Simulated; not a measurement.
Run report: TiO2, band-structure calculation

System: TiO2 (6 atoms in the cell).
Method: DFT, LDA, all-electron LAPW, scalar-relativistic, no spin polarisation.

The structure derives from an entry of the Crystallography Open Database. It belongs to a series of runs on one base structure; here: equal xx and yy strain of +1 %. Figures and captions count atoms from 1; the log counts them from 0 in places.

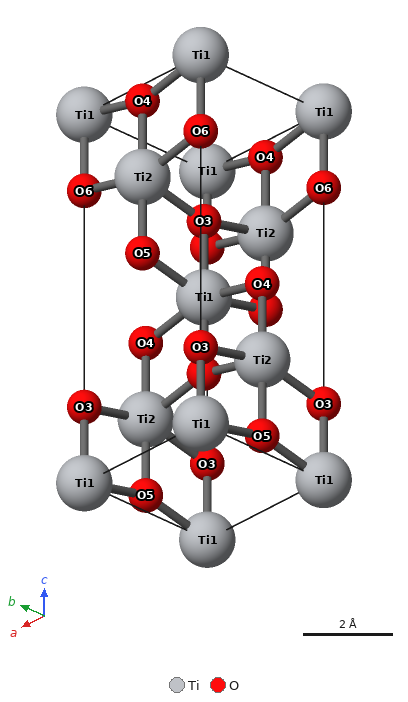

The structure as given in the input (ball-and-stick view of the cell 2 times as large as that of the calculation, set on its symmetry axes, seen at an oblique angle; atoms are numbered from 1 in the order of the input). Near neighbours in the crystal (not all of them lie inside the picture): Ti has 6 O at 1.96 to 1.97 Å; O has 3 Ti at 1.96 to 1.97 Å.

**Input file**
```yaml
crystal:
  lattice:
    - [-1.911425, 1.911425, 4.757]
    - [1.911425, -1.911425, 4.757]
    - [1.911425, 1.911425, -4.757]
  atoms:
    - { symbol: Ti, position: [0.0, 0.0, 0.0] }
    - { symbol: Ti, position: [0.75, 0.25, 0.5] }
    - { symbol: O, position: [0.2066, 0.2066, 0.0] }
    - { symbol: O, position: [0.9566, 0.4566, 0.5] }
    - { symbol: O, position: [0.5434, 0.0434, 0.5] }
    - { symbol: O, position: [0.7934, 0.7934, 0.0] }
kpoints:
  mp_grid: { grid: [13, 13, 13] }
  band_path:
    path:
      - [0.0, 0.0, 0.0]
      - [0.0, 0.0, 0.5]
      - [0.25, 0.25, 0.25]
      - [0.0, 0.5, 0.0]
      - [0.0, 0.0, 0.0]
      - [0.5, 0.5, -0.5]
      - [0.2903634454, 0.7096365546, -0.2903634454]
      - [-0.2903634454, 0.2903634454, 0.2903634454]
      - [0.0, 0.0, 0.0]
    npoints: 5
scf:
  occupations: { method: fermi_dirac, width: 0.08 }
hamiltonian:
  xc: lda
  pseudopotentials: { kind: all_electron, lapw: { basis_error: 0.001 } }
output:
  forces: true
  stress: true
  eigenvalues: true
```

Machine: 2 threads of Intel Xeon (Sapphire Rapids), 64 GiB of memory available, shared host.

Launched with:
```bash
dft run input.yaml --threads 2 --pin off --max-ram 8192MiB --backend cpu --events-out ev --progress --plain --runs-dir out
```

**Log**
```
LAPW: plane waves up to 10.325 Å⁻¹, error target 1.0e-3 eV per atom; small_component_spin mean_spin; O in spheres of 0.910 Å, 8 of its electrons in bands, Dirac shells []; Ti in spheres of 1.045 Å, 20 of its electrons in bands, Dirac shells [] (how accurate: hamiltonian.pseudopotentials.lapw.basis_error, Limitations)
Engine: dft, x86_64-unknown-linux-gnu
Pseudopotentials: kind: all_electron
Pseudopotential: Ti, LAPW, valence charge 20, lapw/all_electron/scalar/gaussian/Ti, Koelling and Harmon's equation, gaussian nucleus
Pseudopotential: O, LAPW, valence charge 8, lapw/all_electron/scalar/gaussian/O, Koelling and Harmon's equation, gaussian nucleus
Functional definition: SPW92
  exchange = slater_x
  correlation = pw_c
Crystal: 6 atoms, lattice volume = 69.520 Å³
Basis set: ecut = 406.1671957562384 eV, 1275 PW (Γ), FFT grids on a1+a3, a2+a3, a3, exchange–correlation at level 2
Bands: 44, of which v1, the nominal top of the filled ones, is band 36 counted from 1 (35 counted from 0)
Symmetry: 16 space group operations
Space group: I41/amd (ITA 141), of the structure as read, at distance tolerance 4.1e-5 Å
k-points: 196 of 2197
Non-local potential: Ti, projectors of the file, none
Non-local potential: O, projectors of the file, none
Initial density: superposition of atomic densities (chi_scale 0.1, normalization cell, long waves kept (reshape's long-wave potential 0.00 eV rms))
Initial wavefunctions: plane waves of lowest kinetic energy (no species holds an atomic orbital)
Functional: x = slater, c = lda
iter 1 solved again at ethr=2.64e-2 eV; its pass at ethr=1.00e-1 eV (dr2=1.90e1 eV) is discarded
SCF iter   1: F=—  HF=-54531.235783 eV  |F-HF|=—  |Δ(HF+E_count)|=         —  Δρ=1.60e-1  dr2=1.90e1  ethr=2.64e-2  ⟨swp⟩=2.0  Hψ=56104  notcnv=0
preconditioner: auto → Resta (q_TF=auto, 2.744 Å⁻¹)  ε∞=3.3  [insulator: Δε(μ)=6.152 eV  Ē_g=19.473 eV  σ=0.080 eV  W_gap=1.00  n_scr=32 (ndim 8)  ℏωp=29.5 eV  f_vac=0.053  D(μ)=0.00/eV (n_scr^D=0)  ε∞_Penn≈3.3]
SCF iter   2: F=—  HF=-54526.354080 eV  |F-HF|=—  |Δ(HF+E_count)|=    4.88e0  Δρ=1.21e-1  dr2=1.24e1  ethr=2.64e-2  ⟨swp⟩=3.0  Hψ=27847  notcnv=0
preconditioner: auto → Kerker (q_TF=auto, 2.744 Å⁻¹)  [metal: Δε(μ)=0.022 eV  Ē_g=8.456 eV  σ=0.080 eV  W_gap=0.07  n_scr=32 (ndim 8)  ℏωp=25.2 eV  f_vac=0.101  D(μ)=0.51/eV (n_scr^D=0)]
SCF iter   3: F=—  HF=-54522.630843 eV  |F-HF|=—  |Δ(HF+E_count)|=    3.72e0  Δρ=5.87e-2  dr2=2.69e0  ethr=1.73e-2  ⟨swp⟩=3.0  Hψ=26236  notcnv=0
SCF iter   4: F=—  HF=-54521.905046 eV  |F-HF|=—  |Δ(HF+E_count)|=   7.26e-1  Δρ=1.88e-2  dr2=3.05e-1  ethr=3.74e-3  ⟨swp⟩=2.0  Hψ=28030  notcnv=0
SCF iter   5: F=—  HF=-54521.964296 eV  |F-HF|=—  |Δ(HF+E_count)|=         —  Δρ=1.84e-2  dr2=3.21e-1  ethr=4.24e-4  ⟨swp⟩=2.0  Hψ=28032  notcnv=0
the basis was enlarged: its passes take 349.6 KiB over the memory plan, 2 of 2 planned eigensolver slots
SCF iter   6: F=—  HF=-54521.855476 eV  |F-HF|=—  |Δ(HF+E_count)|=   1.09e-1  Δρ=6.33e-3  dr2=4.44e-2  ethr=4.24e-4  ⟨swp⟩=2.0  Hψ=27019  notcnv=0
SCF iter   7: F=—  HF=-54521.844947 eV  |F-HF|=—  |Δ(HF+E_count)|=   1.05e-2  Δρ=2.57e-3  dr2=8.30e-3  ethr=6.17e-5  ⟨swp⟩=2.0  Hψ=26460  notcnv=0
SCF iter   8: F=—  HF=-54521.843359 eV  |F-HF|=—  |Δ(HF+E_count)|=   1.59e-3  Δρ=1.06e-3  dr2=1.27e-3  ethr=1.15e-5  ⟨swp⟩=2.0  Hψ=26460  notcnv=0
SCF iter   9: F=—  HF=-54521.843089 eV  |F-HF|=—  |Δ(HF+E_count)|=   2.71e-4  Δρ=4.88e-4  dr2=2.32e-4  ethr=1.76e-6  ⟨swp⟩=2.0  Hψ=26467  notcnv=0
iter 10 solved again at ethr=7.18e-9 eV; its pass at ethr=3.22e-7 eV (dr2=5.17e-6 eV) is discarded
SCF iter  10: F=—  HF=-54521.843011 eV  |F-HF|=—  |Δ(HF+E_count)|=   7.79e-5  Δρ=7.44e-5  dr2=5.15e-6  ethr=7.18e-9  ⟨swp⟩=2.0  Hψ=43915  notcnv=0
SCF iter  11: F=—  HF=-54521.843009 eV  |F-HF|=—  |Δ(HF+E_count)|=   1.31e-6  Δρ=1.27e-5  dr2=1.11e-7  ethr=7.15e-9  ⟨swp⟩=2.0  Hψ=26461  notcnv=0
SCF iter  12: F=-54521.843009 eV  HF=-54521.843010 eV  |F-HF|=1.96e-8  |Δ(HF+E_count)|=   1.39e-8  Δρ=4.14e-6  dr2=9.99e-9  ethr=1.55e-10  ⟨swp⟩=3.0  Hψ=27433  notcnv=0
SCF 1 converged in 12 iterations: F = -54521.843009 eV  dr2 = 9.99e-9
```

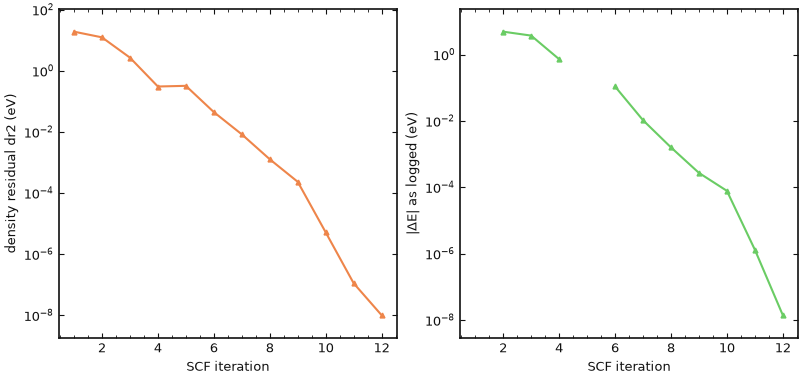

Convergence of the self-consistent field: density residual dr2 and size of the energy change against the SCF iteration. The residual falls almost steadily, with no more than small rises.

```
NSCF: frozen V_eff on 41 k-points
SCF converged after 12 iterations
Free energy (F): -54521.843009 eV
Harris-Foulkes:  -54521.843010 eV  (|F-HF|=1.96e-8)
Internal energy: -54521.843009 eV  (E = F + TS)
E sigma→0 (E₀):  -54521.843009 eV
Entropy (-TS):   -0.000000 eV (-0.000 meV/atom)
Fermi energy:    7.994767 eV
--- Per-component energies (eV) ---
  E_band       = -11673.013595
  E_kinetic    = 54903.576250
  E_xc         = -3072.908685
  E_electrostatic = -106352.510574  (all electrons and nuclei)
  E_smearing   = -0.000000  (= −TS)
  E_closure    = 0.000000  (closes the sum)
  E_atoms      = -54464.972173  (free atoms, spherical and without spin; not in F)
  Σ components = -54521.843009   (vs F -54521.843009, Δ=0.00e0)
  Basis errors (estimates in eV, not in F): energy 4.2e-4 per atom: plane waves 3.8e-4 (2.3e-4 summed), levels above the bands 8.3e-26, relativity 1.0e-8, radial functions 3.8e-5, core shells 3.0e-13; eigenvalues (radial functions only) 2.0e-6; not estimated: angular momenta, meshes, grids; target (lapw.basis_error) 1.0e-3; muffin-tin radii O 0.910 Å, Ti 1.045 Å
--- Forces (eV/Å), atoms counted from 1 ---
  atom   1  Ti     0.00000000     0.00000000     0.00000000
  atom   2  Ti    -0.00000000     0.00000000     0.00000000
  atom   3  O      0.00000000     0.00000000     0.09786820
  atom   4  O      0.00000000     0.00000000     0.09786820
  atom   5  O      0.00000000     0.00000000    -0.09786820
  atom   6  O      0.00000000    -0.00000000    -0.09786820
  max |Σ_I F_I| component: 2.78e-17 eV/Å
--- Stress (GPa, compression-positive) ---
      -11.283336       0.000000       0.000000
        0.000000     -11.283336       0.000000
        0.000000       0.000000      -6.171902
  P = ⅓ Tr σ = -9.5795 GPa (-95.795 kbar)
--- Band table (eV; the first three rows and the last of 196) ---
  k-point 0: bands = ["-522.5177", "-522.5177", "-493.1507", "-493.1507", "-493.1507", "-493.1507", "-430.9264", "-430.9264", "-430.9264", "-430.9264", "-430.9226", "-430.9226", "-48.8543", "-48.7926", "-25.6587", "-25.4056", "-25.4056", "-25.3314", "-25.3314", "-25.2607", "-10.3957", "-9.3243", "-9.1841", "-8.8183", "2.9672", "3.0111", "3.0111", "3.5761", "4.8040", "4.8040", "4.8252", "6.1856", "6.1942", "6.1942", "6.4621", "6.4621", "8.8991", "9.6717", "10.8268", "10.8268", "10.8496", "10.8496", "11.8195", "12.1043"]
  k-point 1: bands = ["-522.5177", "-522.5177", "-493.1507", "-493.1507", "-493.1507", "-493.1507", "-430.9264", "-430.9264", "-430.9264", "-430.9264", "-430.9226", "-430.9226", "-48.8532", "-48.7932", "-25.6577", "-25.4172", "-25.4087", "-25.3370", "-25.3313", "-25.2575", "-10.3402", "-9.2920", "-9.1616", "-8.8041", "2.8899", "2.9541", "2.9555", "3.5757", "4.6927", "4.8736", "4.8972", "6.0455", "6.0663", "6.1587", "6.1960", "6.5405", "9.1687", "9.7096", "10.5545", "10.7142", "10.7351", "10.8203", "12.1520", "12.3518"]
  k-point 2: bands = ["-522.5177", "-522.5177", "-493.1507", "-493.1507", "-493.1507", "-493.1507", "-430.9264", "-430.9264", "-430.9264", "-430.9264", "-430.9226", "-430.9226", "-48.8499", "-48.7953", "-25.6550", "-25.4468", "-25.4172", "-25.3527", "-25.3303", "-25.2521", "-10.1813", "-9.2045", "-9.0975", "-8.7656", "2.6233", "2.8110", "2.9192", "3.6032", "4.4252", "4.9373", "5.0036", "5.5126", "5.6920", "5.7738", "6.2746", "6.6481", "9.7291", "9.7611", "10.1510", "10.5545", "10.5827", "10.8533", "12.5216", "12.7894"]
  k-point 195: bands = ["-522.5177", "-522.5177", "-493.1507", "-493.1507", "-493.1507", "-493.1507", "-430.9264", "-430.9264", "-430.9264", "-430.9264", "-430.9226", "-430.9226", "-48.8239", "-48.8230", "-25.4795", "-25.4659", "-25.4292", "-25.4190", "-25.3071", "-25.3068", "-9.7751", "-9.7424", "-9.1090", "-9.0904", "2.9461", "3.1026", "3.2814", "3.3087", "4.7332", "4.8049", "5.5606", "5.6296", "5.6805", "5.7302", "6.7005", "6.7191", "9.3085", "9.3984", "10.5022", "10.5694", "10.8476", "11.1434", "11.8110", "12.0135"]
```

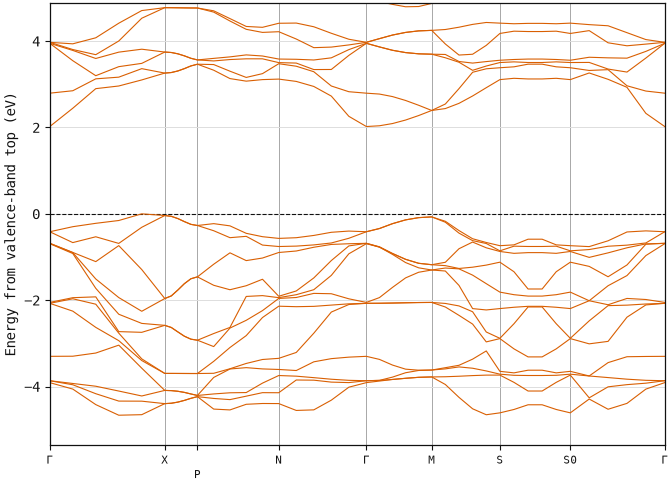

Band structure along Γ–X–P–N–Γ–M–S–S0–Γ, with energies from the valence-band top. There is a gap of 2.02 eV on this path, indirect, from between Γ and X to Γ.

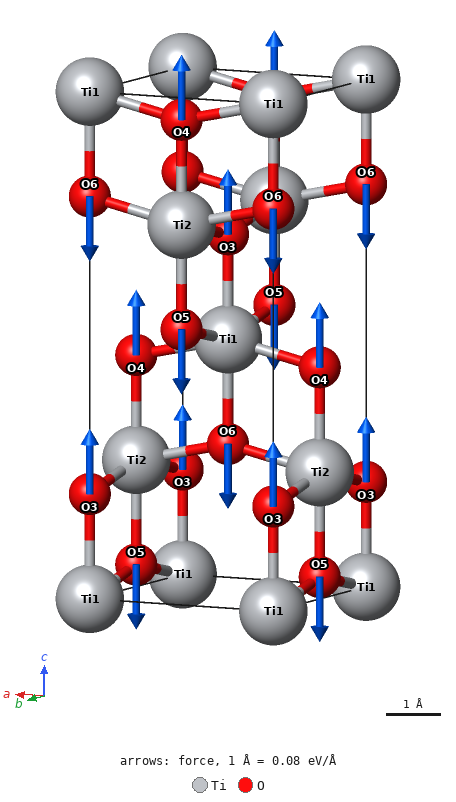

Forces on the atoms as blue arrows (ball-and-stick view of the cell 2 times as large as that of the calculation, set on its symmetry axes, seen at an oblique angle; atoms are numbered from 1 in the order of the input). The largest act on all 4 O atoms (0.10 eV/Å). The geometry is not a stationary point of this energy.

**Summary**

| quantity | value |
| --- | --- |
| outcome | converged |
| space group (tolerance 0.01 Å) | I4₁/amd (141) |
| electrons in bands | 72 |
| free energy | −54521.8430 eV |
| Fermi energy | 7.995 eV |
| pressure | −9.58 GPa |
| electronic character | gap of 2.02 eV |
| largest force (length of the vector) | 0.098 eV/Å |
| wall time | 1.7 min (CPU time 3.5 min) |
| peak memory | 1.9 GiB |

**Notes**

The cell is under a tension of 9.6 GPa at this level, so it is not at its volume of zero pressure.
